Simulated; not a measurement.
## Single-point calculation, with input and output: Si16O33 (part 1 of 2)

System: Si16O33 (defect cell, 49 atoms in the cell).
Method: DFT PBE, scalar-relativistic, plane waves, PAW, spin-polarised.

The structure derives from an entry of the Crystallography Open Database. Figures and captions count atoms from 1; the log counts them from 0 in places.

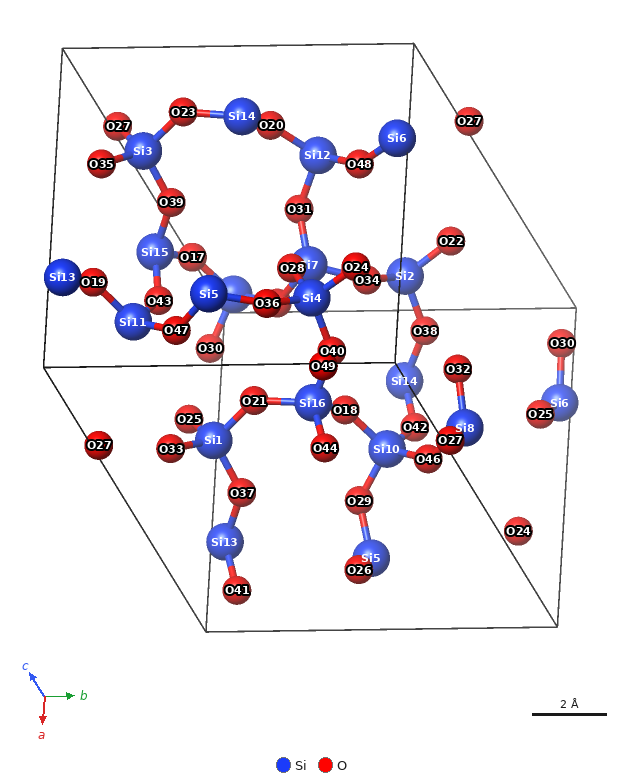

**Figure 1.** The structure (ball-and-stick view of the cell of the calculation, seen at an oblique angle; atoms are numbered from 1 in the order of the input). An atom can appear more than once, as a periodic image.

Results in brief

- outcome: converged
- electrons treated: 262
- free energy: −28945.9565 eV
- Fermi energy: 3.872 eV
- gap on the k-point mesh: 1.30 eV
- net moment of the cell: 2.00 μB
- integrated absolute moment: 2.08 μB
- largest force (length of the vector): 0.022 eV/Å
- hardware: 4 threads of Arm Neoverse V2, 24 GiB of memory available, shared host
- wall time: 3 min (CPU time 12 min)
- peak memory: 3.1 GiB

The input
```yaml
crystal:
  lattice:
    - [-4.9329, 4.9329, 6.4645]
    - [4.9329, -4.9329, 6.4645]
    - [4.9329, 4.9329, -6.4645]
  atoms:
    - { symbol: Si, position: [0.6645903688, 0.150698581, 0.3167823242] }
    - { symbol: Si, position: [0.1519154929, 0.6646349814, 0.3103797319] }
    - { symbol: Si, position: [0.1682164649, 0.152820915, 0.8123731744] }
    - { symbol: Si, position: [0.645797311, 0.6627936447, 0.8234911384], spin: 0.2 }
    - { symbol: Si, position: [0.7765597664, 0.4589332411, 0.0010707459] }
    - { symbol: Si, position: [0.2932543482, 0.9667331462, -0.0039250101] }
    - { symbol: Si, position: [0.2751688576, 0.487110304, 0.5042834306] }
    - { symbol: Si, position: [0.7898374376, 0.9567075649, 0.5007038215] }
    - { symbol: Si, position: [0.1011107683, 0.1185126878, 0.1901188736] }
    - { symbol: Si, position: [0.5881728117, 0.5784583634, 0.1842769996] }
    - { symbol: Si, position: [0.5965743738, 0.0883510481, 0.6846270668] }
    - { symbol: Si, position: [0.0779446467, 0.5833131658, 0.6786517347] }
    - { symbol: Si, position: [0.7249366794, 0.0433433729, 0.0079529078] }
    - { symbol: Si, position: [0.2158382297, 0.5200957003, -0.0064971428] }
    - { symbol: Si, position: [0.2213702457, 0.0433987621, 0.4964764337] }
    - { symbol: Si, position: [0.700627305, 0.51803686, 0.4957465617] }
    - { symbol: O, position: [0.0971678028, 0.0640758759, 0.3265734414] }
    - { symbol: O, position: [0.5681169155, 0.5156903993, 0.3090204657] }
    - { symbol: O, position: [0.5843027526, 0.0362912501, 0.8203272904] }
    - { symbol: O, position: [0.0809066416, 0.5029139046, 0.7974454651] }
    - { symbol: O, position: [0.6563663141, 0.328934436, 0.4545317012] }
    - { symbol: O, position: [0.1437908103, 0.8490463547, 0.4291459267] }
    - { symbol: O, position: [0.1689715843, 0.3331051536, 0.9576526539] }
    - { symbol: O, position: [0.6698122326, 0.8558068881, 0.9667902078] }
    - { symbol: O, position: [0.4757038077, 0.002984814, 0.1719480211] }
    - { symbol: O, position: [0.9653615787, 0.5183736796, 0.1845780997] }
    - { symbol: O, position: [0.9789109882, 0.0080565593, 0.6800134243] }
    - { symbol: O, position: [0.4484037263, 0.5376108671, 0.7006270445] }
    - { symbol: O, position: [0.6369311493, 0.4400751249, 0.05069976] }
    - { symbol: O, position: [0.1640704542, 0.9966389461, 0.0639745144], spin: 0.1 }
    - { symbol: O, position: [0.116756822, 0.4597660792, 0.5244070921] }
    - { symbol: O, position: [0.6518419102, 0.9548886442, 0.556423608] }
    - { symbol: O, position: [0.7958224708, 0.0945453611, 0.4454381019] }
    - { symbol: O, position: [0.2919536594, 0.6351082586, 0.4650210562] }
    - { symbol: O, position: [0.3089936283, 0.097469595, 0.9345067087] }
    - { symbol: O, position: [0.7667000691, 0.5996588479, 0.9497296737], spin: 0.2 }
    - { symbol: O, position: [0.727159234, 0.1773487379, 0.1948158869] }
    - { symbol: O, position: [0.2060189851, 0.6579407565, 0.1688067051] }
    - { symbol: O, position: [0.2224752958, 0.1750246131, 0.6827955852] }
    - { symbol: O, position: [0.6814013713, 0.6485815383, 0.6659988191], spin: 0.08 }
    - { symbol: O, position: [0.9119811588, 0.10609495, 0.0493509269] }
    - { symbol: O, position: [0.4086324762, 0.5854598067, 0.0497018322] }
    - { symbol: O, position: [0.412782518, 0.0850264613, 0.5433119617] }
    - { symbol: O, position: [0.8932634783, 0.5893905495, 0.5563397014] }
    - { symbol: O, position: [0.2402270809, 0.3103823477, 0.3212694402] }
    - { symbol: O, position: [0.7358468586, 0.7666564021, 0.3215322883] }
    - { symbol: O, position: [0.7377264787, 0.2797607129, 0.8185396375] }
    - { symbol: O, position: [0.2227230135, 0.7727833055, 0.8175996155] }
    - { symbol: O, position: [0.9578828949, 0.766465125, 0.9408870563], spin: 1.55 }
magnetization:
  spin_polarized: true
basis:
  ecutwfc: 420
  fft_grid_basis: typed
kpoints:
  mp_grid: { grid: [2, 2, 2] }
hamiltonian:
  xc: pbe
  pseudopotentials: { kind: paw }
scf:
  occupations: { method: gaussian, width: 0.05 }
output:
  forces: true
  stress: false
  eigenvalues: true
  bader: true
  write_density: true
  volumetric_format: npy
  populations: true
```

Launched with:
```bash
dft run input.yaml --threads 4 --pin off --max-ram 10240MiB --backend cpu --events-out ev --progress --plain --runs-dir out
```

The program's output
```
Engine: dft, aarch64-unknown-linux-gnu
Pseudopotentials: kind: paw
Pseudopotential: Si, paw, valence charge 4, recommended cutoff 420 eV (normal), Si.paw
Pseudopotential: O, paw, valence charge 6, recommended cutoff 420 eV (normal), O.paw
Functional definition: PBE
  parameter kappa = 0.804
  parameter beta = 0.06672455060314922
  exchange = pbe_x(kappa = kappa, mu = beta*pi^2/3)
  correlation = pbe_c(beta = beta)
Crystal: 49 atoms, lattice volume = 629.216 Å³
Basis set: ecut = 420 eV, 12345 PW (Γ), exchange–correlation on 128×128×128 points (8 copies of the dense FFT grid, shifted against one another)
Bands: 182, of which v1, the nominal top of the filled ones, is band 131 counted from 1 (130 counted from 0)
Symmetry: 1 space group operations
Space group: P1 (ITA 1), of the structure as read, at distance tolerance 8.6e-5 Å
Magnetic group: BNS 1.1 (UNI 1), of the structure as read, at distance tolerance 8.6e-5 Å
k-points: 8
Non-local potential: Si, projectors of the file, l = 0: 2, l = 1: 2, l = 2: 2
Non-local potential: O, projectors of the file, l = 0: 2, l = 1: 2, l = 2: 1
PAW form: soft (Blöchl's): semilocal exchange-correlation on the pseudo side does not see the compensation charge
PAW one-centre angular grid: Si, 110 points (default); XC on 64 Gauss nodes
PAW one-centre angular grid: O, 110 points (default); XC on 64 Gauss nodes
Initial density: superposition of atomic densities (chi_scale 0.1, normalization cell, long waves kept (reshape's long-wave potential 0.14 eV rms))
Starting moments: Σ|m| = 2.13 μB on 5 of 49 sites
Initial wavefunctions: pseudopotential atomic-orbital guess
Functional: x = pbe(κ = 0.804, μ = 0.2195149727645171), c = pbe(β = 0.06672455060314922)
SCF iter   1: F=—  HF=-28973.051686 eV  |F-HF|=—  |Δ(HF+E_count)|=         —  Δρ=6.72e-2 (↑6.36e-2 ↓6.72e-2)  dr2=9.59e1  dr2_m=6.06e-1  M=2.000 μB ∫|m|=2.087 μB  β_m=0.30  ethr=3.10e-3  ⟨swp⟩=6.1  Hψ=12879  notcnv=0  defer=193
preconditioner: auto → Resta (q_TF=auto, 2.358 Å⁻¹)  ε∞=2.8  [insulator: Δε(μ)=0.447 eV  Ē_g=17.812 eV  σ=0.050 eV  W_gap=1.00  n_scr=152 (ndim 8)  ℏωp=24.0 eV  f_vac=0.035  D(μ)=0.00/eV (n_scr^D=0)  ε∞_Penn≈2.8]
spin=Collinear: Resta preconditioning applied to the charge; magnetization (m = ρ↑ − ρ↓) channel mixes plain (no charge-response kernel on spin).
SCF iter   2: F=—  HF=-28950.028596 eV  |F-HF|=—  |Δ(HF+E_count)|=    2.30e1  Δρ=3.18e-2 (↑2.92e-2 ↓3.18e-2)  dr2=2.02e1  dr2_m=3.27e-1  M=2.000 μB ∫|m|=2.070 μB  β_m=0.30  ethr=3.10e-3  ⟨swp⟩=3.0  Hψ=5665  notcnv=0  defer=690
SCF iter   3: F=—  HF=-28945.796837 eV  |F-HF|=—  |Δ(HF+E_count)|=    4.23e0  Δρ=1.74e-2 (↑1.62e-2 ↓1.74e-2)  dr2=2.77e0  dr2_m=1.58e-1  M=2.000 μB ∫|m|=2.065 μB  β_m=0.30  ethr=3.10e-3  ⟨swp⟩=2.2  Hψ=5310  notcnv=0  defer=722
SCF iter   4: F=—  HF=-28945.841074 eV  |F-HF|=—  |Δ(HF+E_count)|=   4.42e-2  Δρ=5.21e-3 (↑4.67e-3 ↓5.21e-3)  dr2=1.91e-1  dr2_m=9.42e-2  M=2.000 μB ∫|m|=2.067 μB  β_m=0.30  ethr=1.06e-3  ⟨swp⟩=2.0  Hψ=5038  notcnv=0  defer=722
SCF iter   5: F=—  HF=-28945.875867 eV  |F-HF|=—  |Δ(HF+E_count)|=   3.48e-2  Δρ=3.39e-3 (↑3.39e-3 ↓3.15e-3)  dr2=3.64e-2  dr2_m=4.99e-2  M=2.000 μB ∫|m|=2.068 μB  β_m=0.30  ethr=7.29e-5  ⟨swp⟩=2.0  Hψ=3847  notcnv=0  defer=722
SCF iter   6: F=—  HF=-28945.918455 eV  |F-HF|=—  |Δ(HF+E_count)|=   4.26e-2  Δρ=2.51e-3 (↑2.51e-3 ↓2.14e-3)  dr2=9.97e-3  dr2_m=2.73e-2  M=2.000 μB ∫|m|=2.069 μB  β_m=0.30  ethr=1.39e-5  ⟨swp⟩=2.0  Hψ=5028  notcnv=0  defer=722
SCF iter   7: F=—  HF=-28945.943772 eV  |F-HF|=—  |Δ(HF+E_count)|=   2.53e-2  Δρ=1.64e-3 (↑1.62e-3 ↓1.64e-3)  dr2=5.59e-4  dr2_m=1.51e-2  M=2.000 μB ∫|m|=2.070 μB  β_m=0.30  ethr=3.81e-6  ⟨swp⟩=2.0  Hψ=3932  notcnv=0  defer=722
Mixer restart at iter 7: flushing history
spin-set hold released at iteration 7 (site moments contracting): the magnetisation degrees of freedom join the quasi-Newton model from the next iteration; the mixer history was flushed
SCF iter   8: F=—  HF=-28945.949132 eV  |F-HF|=—  |Δ(HF+E_count)|=   5.36e-3  Δρ=1.23e-3 (↑1.18e-3 ↓1.23e-3)  dr2=3.10e-4  dr2_m=8.32e-3  M=2.000 μB ∫|m|=2.072 μB  β_m=0.65  ethr=2.14e-7  ⟨swp⟩=2.1  Hψ=4284  notcnv=0  defer=722
SCF iter   9: F=—  HF=-28945.955912 eV  |F-HF|=—  |Δ(HF+E_count)|=   6.78e-3  Δρ=1.10e-4 (↑1.10e-4 ↓8.99e-5)  dr2=9.96e-5  dr2_m=1.72e-5  M=2.000 μB ∫|m|=2.077 μB  β_m=0.63  ethr=1.18e-7  ⟨swp⟩=3.1  Hψ=5887  notcnv=0  defer=722
SCF iter  10: F=—  HF=-28945.956519 eV  |F-HF|=—  |Δ(HF+E_count)|=   6.07e-4  Δρ=5.18e-5 (↑2.17e-5 ↓5.18e-5)  dr2=2.01e-5  dr2_m=4.88e-6  M=2.000 μB ∫|m|=2.077 μB  β_m=0.76  ethr=3.80e-8  ⟨swp⟩=2.1  Hψ=4428  notcnv=0  defer=722
SCF iter  11: F=—  HF=-28945.956524 eV  |F-HF|=—  |Δ(HF+E_count)|=   5.23e-6  Δρ=3.28e-5 (↑1.86e-5 ↓3.28e-5)  dr2=7.82e-6  dr2_m=1.22e-6  M=2.000 μB ∫|m|=2.077 μB  β_m=0.71  ethr=7.67e-9  ⟨swp⟩=2.2  Hψ=4245  notcnv=0  defer=722
SCF iter  12: F=—  HF=-28945.956524 eV  |F-HF|=—  |Δ(HF+E_count)|=   5.63e-8  Δρ=1.36e-5 (↑5.63e-6 ↓1.36e-5)  dr2=6.83e-7  dr2_m=3.37e-7  M=2.000 μB ∫|m|=2.077 μB  β_m=0.85  ethr=2.98e-9  ⟨swp⟩=2.0  Hψ=4284  notcnv=0  defer=722
SCF iter  13: F=—  HF=-28945.956525 eV  |F-HF|=—  |Δ(HF+E_count)|=   4.30e-7  Δρ=6.43e-6 (↑2.77e-6 ↓6.43e-6)  dr2=2.53e-7  dr2_m=5.72e-8  M=2.000 μB ∫|m|=2.077 μB  β_m=0.89  ethr=2.61e-10  ⟨swp⟩=2.5  Hψ=4294  notcnv=0  defer=722
SCF iter  14: F=—  HF=-28945.956525 eV  |F-HF|=—  |Δ(HF+E_count)|=   4.07e-8  Δρ=3.74e-6 (↑2.51e-6 ↓3.74e-6)  dr2=1.46e-7  dr2_m=1.11e-8  M=2.000 μB ∫|m|=2.077 μB  β_m=0.77  ethr=3.82e-11  ⟨swp⟩=16.0  Hψ=17803  notcnv=0
SCF iter  15: F=-28945.956525 eV  HF=-28945.956525 eV  |F-HF|=9.53e-10  |Δ(HF+E_count)|=   2.63e-8  Δρ=1.03e-6 (↑4.52e-7 ↓1.03e-6)  dr2=5.33e-9  dr2_m=1.69e-9  M=2.000 μB ∫|m|=2.077 μB  ethr=3.82e-11  ⟨swp⟩=4.0  Hψ=8181  notcnv=0
SCF 1 converged in 15 iterations: F = -28945.956525 eV  dr2 = 5.33e-9
  greatest PAW one-centre occupation: 0.896 electrons in one spin orbital (limit 2), on the O atom at site 48 (counted from 0), in its partial waves of l = 0
```

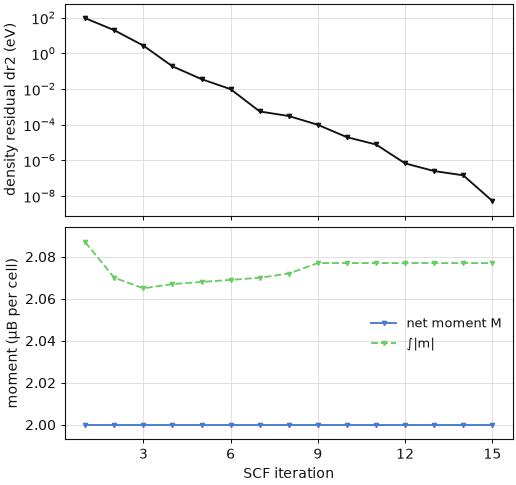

**Figure 2.** Convergence of the self-consistent field: density residual dr2 and magnetic moment against the SCF iteration. The residual falls at every step. The net moment stays at 2.0 μB per cell.

```
SCF converged after 15 iterations
Magnetization: 2.0000 μB (132.0000 up, 130.0000 down)
Absolute magnetization: 2.0778 μB (∫|ρ↑−ρ↓|, with the PAW one-centre terms)
Spin contamination: 0.0049 ħ² per cell (⟨S²⟩ above its minimum at these occupations)
Per-site moments (μB) at R_I (Å): [(2.014096839421174e-6, 0.6695175249333795), (-1.8281153609384767e-6, 0.6688132902823001), (3.3218722537297235e-6, 0.670388531404925), (-0.0009315028844999133, 0.6672406002364832), (0.00047664660083019777, 0.6675934613510854), (0.00046687361743950136, 0.6652172587046811), (0.00017354606795170178, 0.6685899772517684), (-2.292806015491032e-6, 0.670123220888282), (-0.0002919359156945007, 0.667257736239257), (5.781906375117834e-5, 0.6696132054474307), (-5.09018144406325e-6, 0.6699636178527101), (2.873059390938856e-5, 0.6690585282219117), (-9.618394221192842e-6, 0.6692759270050604), (1.3562518018710745e-5, 0.668473348604905), (-8.532094893942246e-6, 0.6664807556781394), (0.00017761618697917622, 0.6681224942141866), (0.003671164763655802, 0.6664807556781394), (0.0019731308830708404, 0.6694500855181877), (4.419967610064215e-5, 0.6709113226573507), (-0.00035503237544543367, 0.668473348604905), (0.0001804069763897879, 0.6710677158856847), (1.0875549591636425e-5, 0.6688132902823001), (5.810459248782854e-5, 0.6713978666392698), (-0.000641585122711167, 0.6672406002364832), (0.0015456944598847366, 0.6679680774422646), (-7.653219311774488e-5, 0.6687584014375085), (-2.5506925790336685e-5, 0.6707321927621677), (0.002859077884878145, 0.670311061623182), (0.0042348555319920165, 0.6701959707038995), (0.09672002836745164, 0.6682074575838832), (0.0002420003355876927, 0.6685899772517684), (1.4593356886913433e-5, 0.6699636178527101), (8.247149037282688e-5, 0.6695175249333795), (0.0006740809133028512, 0.6708027617903757), (0.004032805040942266, 0.6698302156615471), (0.04955802811319864, 0.6675934613510854), (8.29294158464136e-5, 0.6715701558668844), (0.007184181307654936, 0.6712241031530439), (0.0002991671470575322, 0.6700490559782768), (0.08130268523910755, 0.671179096622465), (0.00041183522209134953, 0.6700392278654871), (0.0001426500028538884, 0.6696132054474307), (-2.937777775900458e-6, 0.6708106494222359), (0.0019029278293962852, 0.6681224942141866), (0.0020528026777594465, 0.6704072773264074), (-1.3425529092143803e-5, 0.670123220888282), (0.0002841430275029395, 0.6692881132403649), (-0.000728381602059949, 0.6652172587046811), (1.5500568204296608, 0.9099904010096562)]
Free energy (F): -28945.956525 eV
Harris-Foulkes:  -28945.956525 eV  (|F-HF|=9.53e-10)
Internal energy: -28945.956525 eV  (E = F + TS)
E sigma→0 (E₀):  -28945.956525 eV
Fermi energy:    3.871908 eV
--- Per-component energies (eV) ---
  E_band       = -1179.222562
  E_kinetic    = 6603.974750
  E_local      = -16423.891485  (includes V_loc(G=0)·N_el)
  E_nonlocal   = 1972.282842
  E_hartree    = 5905.700113
  E_xc         = -3340.699174
  E_vxc        = -3885.741236  (∫ρ·V_xc dr)
  E_paw        = -13454.400179  (= ΣΔE_a)
  E_vpaw       = -1257.335840  (= ΣTr[D̂ρ^β])
  E_aug_tail   = 0.085065  (compensation charges beyond the density's cutoff)
  E_ewald      = -10209.008457
  E_smearing   = -0.000000  (= −TS)
  E_closure    = -0.000000  (closes the sum)
  Σ components = -28945.956525   (vs F -28945.956525, Δ=0.00e0)
--- Forces (eV/Å), atoms counted from 1 ---
  atom   1  Si     0.00477605     0.00348552     0.00639528
  atom   2  Si    -0.00180102    -0.00156670     0.00644577
  atom   3  Si     0.00215979     0.00658969    -0.00555133
  atom   4  Si    -0.00545513    -0.00576676    -0.00942273
  atom   5  Si    -0.00233551     0.00292440    -0.01188044
  atom   6  Si     0.00802096    -0.00733893    -0.00554669
  atom   7  Si    -0.00365802    -0.00893928    -0.00109449
  atom   8  Si     0.00354732     0.00638026    -0.00118315
  atom   9  Si    -0.02230428     0.00012818     0.00233343
  atom  10  Si    -0.00092437     0.00079401    -0.00240845
  atom  11  Si    -0.00195653     0.00644126    -0.00135595
  atom  12  Si    -0.00255830     0.00666700     0.00025177
  atom  13  Si     0.00536447    -0.00094762     0.00827224
  atom  14  Si     0.00265613     0.00352334     0.00027062
  atom  15  Si     0.00016832     0.00206093     0.00157122
  atom  16  Si     0.00292347    -0.00192858     0.00138667
  atom  17  O      0.00035103    -0.00065663     0.00326189
  atom  18  O     -0.00091397     0.00192944     0.00247971
  atom  19  O     -0.00078413    -0.00173341     0.00125852
  atom  20  O     -0.00227117    -0.00295887     0.00353107
  atom  21  O     -0.00395577     0.00305239    -0.00151362
  atom  22  O     -0.00060012     0.00172191    -0.00172853
  atom  23  O     -0.00268645    -0.00009894     0.00184865
  atom  24  O     -0.00026972    -0.00112929    -0.00066483
  atom  25  O     -0.00240833    -0.00069785     0.00179317
  atom  26  O      0.00074718    -0.00141152    -0.00445134
  atom  27  O     -0.00356568    -0.00820504     0.00113999
  atom  28  O     -0.00130076     0.00334857    -0.00044785
  atom  29  O     -0.00040295    -0.00015199    -0.00011848
  atom  30  O      0.00595538    -0.00565999     0.00708160
  atom  31  O      0.00093639     0.00164565    -0.00170712
  atom  32  O     -0.00110065     0.00118494    -0.00030374
  atom  33  O     -0.00022459    -0.00482559     0.00442965
  atom  34  O      0.00079351     0.00344202    -0.00205677
  atom  35  O     -0.00638925    -0.00114243     0.00562286
  atom  36  O      0.00287112    -0.00601574     0.00426080
  atom  37  O      0.00156778     0.00074086    -0.00225142
  atom  38  O      0.00318296     0.00365804    -0.00106543
  atom  39  O      0.00042814    -0.00091659     0.00021249
  atom  40  O      0.00777295     0.00886742     0.00418910
  atom  41  O      0.00247711    -0.00649225    -0.00465610
  atom  42  O     -0.00043408    -0.00074308    -0.00018852
  atom  43  O      0.00076956    -0.00375279    -0.00112527
  atom  44  O      0.00067095    -0.00051660     0.00110241
  atom  45  O      0.01052905     0.00335685     0.00300348
  atom  46  O     -0.00020976    -0.00048239     0.00059536
  atom  47  O      0.00277421     0.00015096     0.00133487
  atom  48  O     -0.00096457     0.00125610    -0.00194833
  atom  49  O     -0.00196579     0.00073111    -0.01140462
  max |Σ_I F_I| component: 2.98e-6 eV/Å
--- Band table (eV; the first three rows and the last of 16) ---
```
